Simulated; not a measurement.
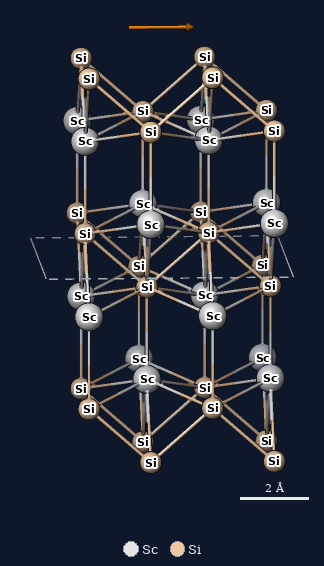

A scan of crystalline ScSi (Cmcm): the crystal above a cut along the (0 −1 0) plane of the conventional cell (between a plane of Si below and one of Si above, 1.61 Å apart) is slid rigidly by fractions of an in-plane lattice vector 3.67 Å long (a generalised stacking fault). One cut stands in each cell, which starts 9.9 Å high; nothing is relaxed, and the dashed outline marks the cut, the arrow on top the direction of slip. The picture shows the perfect crystal around the cut (dashed). A ball-and-stick model of the layers on both sides of the cut, seen from the side, nearly along the cut plane.

These are results of DFT PBE, scalar-relativistic, plane waves, PAW, not measurements. Settings: plane-wave cutoff 420 eV; k-point mesh 12 × 13 × 5; occupations gaussian; smearing width 0.15 eV; no spin polarisation. Energies (free energies at the smearing named) are counted from the relaxed crystal.

```xyz
8
Lattice="-3.9947 0.0000 0.0000 0.0000 0.0000 -3.6689 0.0000 -9.9103 0.0000" Properties=species:S:1:pos:R:3 pbc="T T T"
Sc    0.0000   -1.3783   -2.7517
Sc   -1.9973   -6.3334   -2.7517
Sc    0.0000   -8.5320   -0.9172
Sc   -1.9973   -3.5769   -0.9172
Si    0.0000   -4.1487   -2.7517
Si   -1.9973   -9.1039   -2.7517
Si    0.0000   -5.7616   -0.9172
Si   -1.9973   -0.8065   -0.9172
```

> What energies does the calculation give (the slip: 0.00, 0.10, 0.20, 0.30, 0.40, 0.50, 0.60, 0.70, 0.80, 0.90, 1.00)?

```
slip (fraction of the lattice vector)  γ (mJ/m²)
                                 0.00          0
                                 0.10        496
                                 0.20       2065
                                 0.30       4896
                                 0.40       8106
                                 0.50       9585
                                 0.60       8106
                                 0.70       4896
                                 0.80       2065
                                 0.90        496
                                 1.00          0
```

Points that are alike by symmetry were computed once.

The curve starts and ends at zero, since a full lattice vector restores the crystal. Its highest computed point is 9585 mJ/m² at slip 0.50, which the unstable stacking-fault energy of this rigid path equals or slightly exceeds. No local minimum shows among the points, so there is no metastable fault on this line. The path is symmetric about half-way. Relaxation across the fault would lower the values.

Cost: 6 of the runs behind this (PBE single point; inputs of 8 atoms) needed 20 to 42 s of wall time each (median 31 s), on 2 threads of Arm Neoverse V2. Launch command: `dft run input.yaml --threads 2 --pin off --max-ram 5120MiB --backend cpu --events-out ev --progress --plain --runs-dir out`. The hosts were shared, so the times are rough. The program was a development build.
